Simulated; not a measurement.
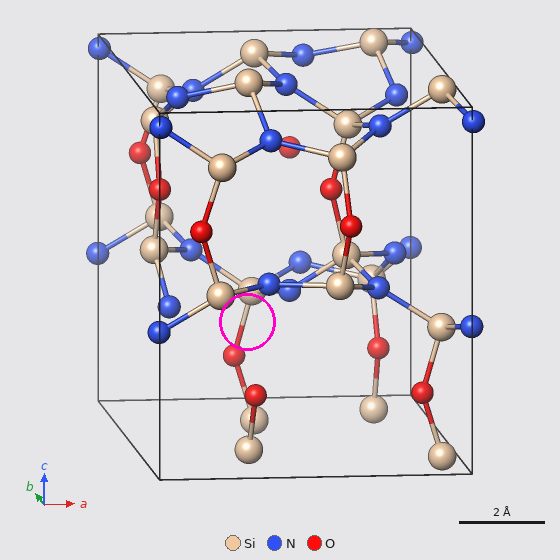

Shown here is a ball-and-stick view of the crystal, taken slightly off an axis. Thin lines show the supercell, with boundary atoms drawn in all their periodic places. The host is Si2N2O, in a cell of 40 sites, and the cell carries a charge of -1. A ring marks the defect's site.

**Describe the defect.**

A silicon vacancy. Around the empty site lie three N and one O at about 1.8 to 1.9 Å.

Level of theory and settings: DFT PBE, scalar-relativistic, plane waves, PAW, a kinetic-energy cutoff of 420 eV, a 2×2×2 sampling of the Brillouin zone, Gaussian smearing of 0.01 eV, collinear spins.

**Does the defect carry a magnetic moment?**

Yes, a net moment of 3.0 μB per cell in this solution.

The atoms were relaxed in the host's cell with the program, DFT PBE, scalar-relativistic, plane waves, PAW.

Timing: the PBE relaxation behind this (39 atoms in its input) took 5.2 min (wall time) on 4 threads of Arm Neoverse V1, with a peak memory of 1.6 GiB. The machine was shared, and the program was a development build.
